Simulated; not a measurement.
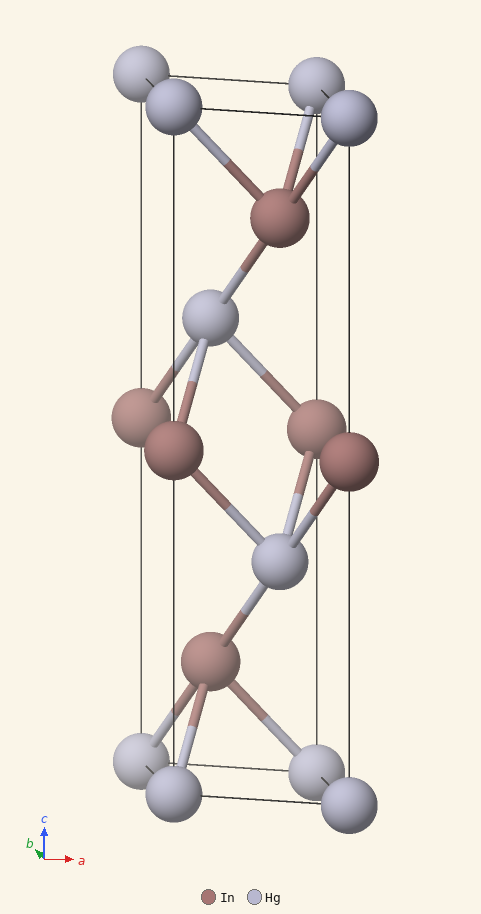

The crystal in a ball-and-stick representation, seen slightly off an axis. One conventional unit cell is outlined, and atoms on its boundary appear in each equivalent place. Cell: a = 3.69 Å, b = 3.69 Å, c = 13.83 Å, α = 90.00°, β = 90.00°, γ = 120.00°.

Its origin is a structure as deposited in the Crystallography Open Database. Earlier steps of the study may have refined or changed the cell and positions. An electronic-structure calculation with the program was run on it.

Explain the picture.

Answer. The material is InHg. Space group: R-3m (No. 166). Lattice: rhombohedral (trigonal R). Atoms per cell: 6 (3 In, 3 Hg). Each In atom has six Hg at about 3.1 Å around it. About every Hg there are six In at about 3.1 Å. The bonds build a three-dimensional framework.

Calculation details: DFT PBEsol, scalar-relativistic, plane waves, PAW; a kinetic-energy cutoff of 420 eV, k-points about 0.17 Å⁻¹ apart, Gaussian smearing of 0.1 eV, no spin polarisation.

How large a gap does the method give, if there is one?

Answer. No gap: in this calculation bands cross the Fermi level.

How are the electrons shared out in a Bader analysis?

Answer. In +0.35 e; Hg -0.35 e.

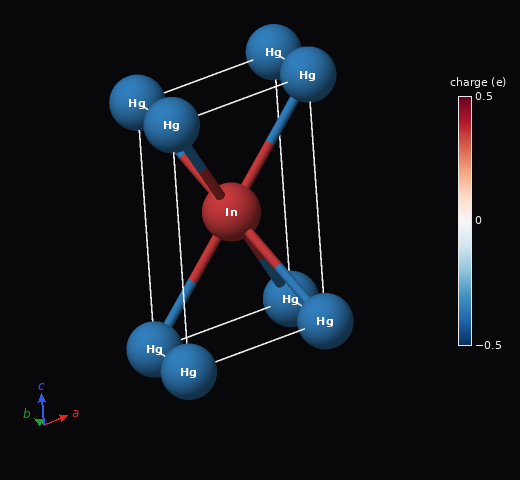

The atoms coloured by those charges. The run's cell of 2 atoms is drawn in a reduced setting, so axes and origin can differ from the first picture.

Are forces and stress small enough to call this relaxed?

Answer. No. All forces vanish to within 0.01 eV/Å. The pressure is -3.3 GPa, so the cell would contract.

Timing: the PBEsol single point behind this (2 atoms in its input) took 36 s of wall time on one thread of Arm Neoverse V2, with a peak memory of 0.66 GiB. The command was `dft run input.yaml --threads 1 --pin off --max-ram 2560MiB --backend cpu --events-out ev --progress --plain --runs-dir out`. The host was shared, so the time is rough. The program was a development build.
